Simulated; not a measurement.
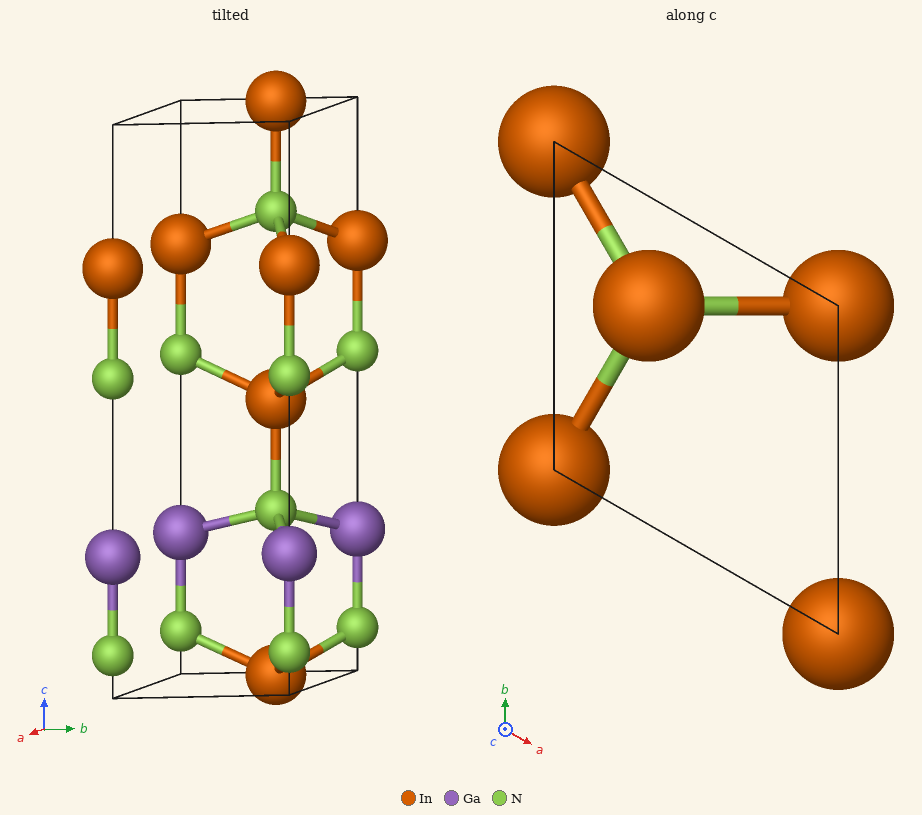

Drawn in the ball-and-stick manner and seen slightly off an axis and along the c axis. The frame is the conventional unit cell; atoms at its boundary are shown with their periodic copies. Cell: a = 3.46 Å, b = 3.46 Å, c = 11.25 Å, α = 90.00°, β = 90.00°, γ = 120.00°.

The initial geometry was a structure listed in the Materials Project. Earlier steps of the study may have refined or changed the cell and positions. An electronic-structure calculation with the program was run on it.

**Notes on the structure:**

The solid is In3GaN4. Space group P3m1 (No. 156), lattice primitive hexagonal. In the cell are 3 In, 1 Ga, 4 N, which makes 1 formula unit. Each In atom has four N in a tetrahedral arrangement at about 2.1 to 2.2 Å around it. The coordination shell of Ga holds four N in a distorted tetrahedral arrangement at about 1.9 to 2.1 Å. Counting contacts within bonding distance, the coordination numbers are N 4. The bonds build a three-dimensional framework.

Calculation details: DFT r2SCAN, scalar-relativistic, plane waves, PAW; wavefunction cutoff 500 eV, a 12×12×4 k-point grid, Gaussian smearing of 0.01 eV, no spin polarisation.

**Metal, semiconductor or insulator?**

A semiconductor at this level, with a gap of 0.28 eV, direct.

**Predict the Bader charges.**

In +1.54 to +1.58 e; Ga +1.60 e; N -1.57 e.

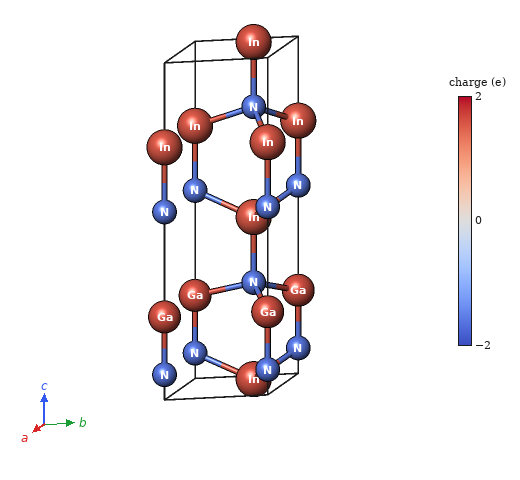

The atoms coloured by those charges. The run's cell of 8 atoms is drawn.

**Is this an equilibrium geometry for the method given?**

Yes. All forces vanish to within 0.01 eV/Å. The pressure is 0.0 GPa, close to zero.

Cost: the r2SCAN single point behind this (8 atoms in its input) needed 3.4 min of wall time on 2 threads of Arm Neoverse V2, with a peak memory of 1.3 GiB. Command: `dft run input.yaml --threads 2 --pin off --max-ram 5120MiB --backend cpu --events-out ev --progress --plain --runs-dir out`. The host was shared with other jobs. The program was a development build.
